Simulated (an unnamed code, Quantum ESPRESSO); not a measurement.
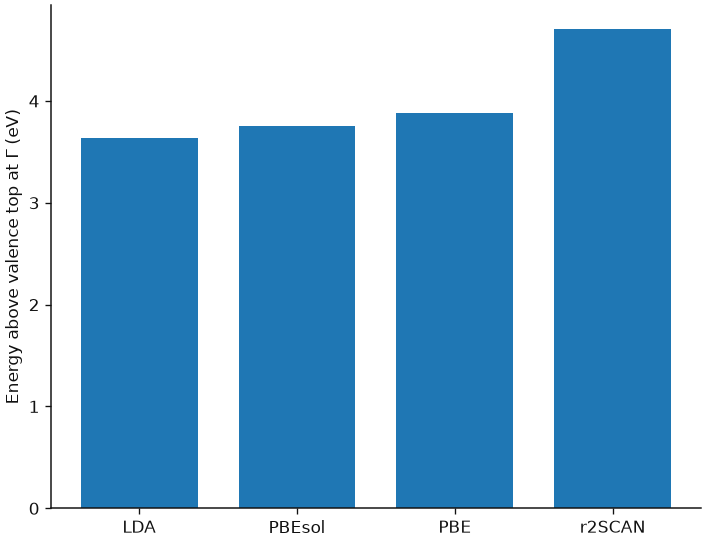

Lowest conduction level at Γ, counted from the valence-band top at Γ, by several methods on one cell of rocksalt MgS, space group Fm-3m, 2 atoms in the primitive cell; cubic a = 5.168 Å. All runs are without spin-orbit coupling and carry no moments. The smallest gap lies off these points.

Q: How do the methods rank at Γ?

A: From low to high: LDA 3.64, PBEsol 3.75, PBE 3.88, r2SCAN 4.71 eV.

| method | program | Γ (eV) |
| --- | --- | --- |
| LDA | unnamed-code LAPW | 3.64 |
| PBEsol | unnamed-code LAPW | 3.75 |
| PBE | unnamed-code LAPW | 3.88 |
| r2SCAN | Quantum ESPRESSO | 4.71 |

Settings. LDA: all-electron LAPW, 9×9×9 k mesh, Fermi-Dirac smearing of 0.05 eV (unnamed code). PBEsol: all-electron LAPW, 9×9×9 k mesh, Fermi-Dirac smearing of 0.05 eV (unnamed code). PBE: all-electron LAPW, 9×9×9 k mesh, Fermi-Dirac smearing of 0.05 eV (unnamed code). r2SCAN: SG15 PBE 1.2, 7×7×7 k mesh, 952 eV cutoff, Fermi-Dirac smearing of 0.05 eV (Quantum ESPRESSO 7.5).

These are four of the 6 methods that were run on this cell. The runs come from different programs and meshes, which adds differences of its own. LDA, GGA and most meta-GGA functionals understate gaps. r2SCAN: the potentials were made for another functional. Over all k points computed the smallest gap is 2.74 eV in LDA, 2.87 eV in PBEsol, 2.96 eV in PBE and 3.79 eV in r2SCAN, and a mesh with an odd division can miss a smaller one.

Wall time of the runs with 2 atoms in the input: LDA single point in the unnamed code, 3.1 s on one thread; PBEsol single point in the unnamed code, 3.9 s on one thread; PBE single point in the unnamed code, 7.6 s on one thread. They ran on various AMD EPYC, Arm Neoverse and Intel Xeon processors. The hosts were shared, and the unnamed code was a development build.
